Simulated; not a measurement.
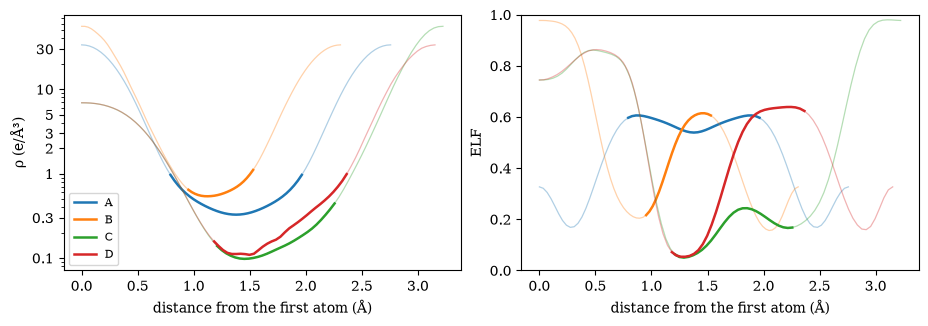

The picture shows: CaCo2As2. Valence electron density and electron localisation function along straight lines between neighbouring atoms. Thin, pale parts lie inside the atomic spheres.

Space group I4/mmm; a structure from a database of computed crystals, not necessarily the ambient phase; not relaxed (largest force 0.4 eV/Å); computed pressure about 3 GPa in this cell.

The calculation used an electronic-structure code, Kohn-Sham DFT of a periodic cell, PBE, spin-orbit coupling, built-in PAW.

In a PAW calculation such maps are meaningful between the atoms, not at the nuclei.

Input file:

```
crystal:
  lattice:
    - [-2.0043614094, 2.0043614094, 5.0470084001]
    - [2.0043614094, -2.0043614094, 5.0470084001]
    - [2.0043614094, 2.0043614094, -5.0470084001]
  atoms:
    - { symbol: As, position: [0.63651616, 0.63651616, 0.0] }
    - { symbol: As, position: [0.36348384, 0.36348384, 0.0] }
    - { symbol: Co, position: [0.25, 0.75, 0.5], spin: 2.001, spin_axis: [1.155, 1.155, 1.155] }
    - { symbol: Co, position: [0.75, 0.25, 0.5], spin: 2.001, spin_axis: [1.155, 1.155, 1.155] }
    - { symbol: Ca, position: [0.0, 0.0, 0.0] }
hamiltonian:
  xc: pbe
  pseudopotentials: { kind: paw_fr }
magnetization:
  noncollinear: true
  spin_orbit: true
kpoints:
  mp_grid: { grid: [7, 7, 7] }
  band_path:
    path:
      - [[0.0, 0.0, 0.0], [-0.5, 0.5, 0.0], [-0.5, 0.5, -0.0788594991], [-0.2894297496, 0.2894297496, -0.2894297496], [0.0, 0.0, 0.0], [0.5, 0.5, -0.5], [0.2894297496, 0.7105702504, -0.7105702504], [0.0, 0.5, -0.5], [-0.25, 0.75, -0.25], [0.0788594991, 0.9211405009, -0.5], [0.5, 0.5, -0.5]]
      - [[-0.5, 0.5, 0.0], [-0.25, 0.75, -0.25]]
    npoints: 14
scf:
  occupations: { method: fermi_dirac, width: 0.05 }
  n_extra_bands: 12
output:
  forces: true
  stress: true
  eigenvalues: true
  fatbands: true
  write_density: true
  write_potential: true
  elf: true
  volumetric_format: npy
```

Command:

```sh
dft run input.yaml --threads 2 --pin off --max-ram 5632MiB --backend cpu --events-out ev --progress --plain --runs-dir out
```

> Which curve belongs to which contact (As–As, Ca–As, Ca–Co and Co–As)? The first atom named is at distance zero.

Curve A: As–As (2.76 Å): the density is about 0.33 e/Å³ at the midpoint; the ELF peaks at about 0.60 between the atoms. Curve B: Co–As (2.31 Å): the density is about 0.54 e/Å³ at the midpoint; the ELF is about 0.40 at the midpoint. Curve C: Ca–Co (3.22 Å): ρ at the midpoint is about 0.11 e/Å³; the ELF is about 0.15 at the midpoint (no shared electron pair shows on this line). Curve D: Ca–As (3.15 Å): ρ at the midpoint is about 0.12 e/Å³; the ELF is about 0.25 at the midpoint and 0.05 at its lowest between the atoms.

The PBE band structure with spin-orbit coupling behind this (5 atoms in its input) took 7.2 min of wall time on 2 threads of Arm Neoverse V2, with a peak memory of 1.7 GiB. The host was shared, so the time is rough. The program was a development build.
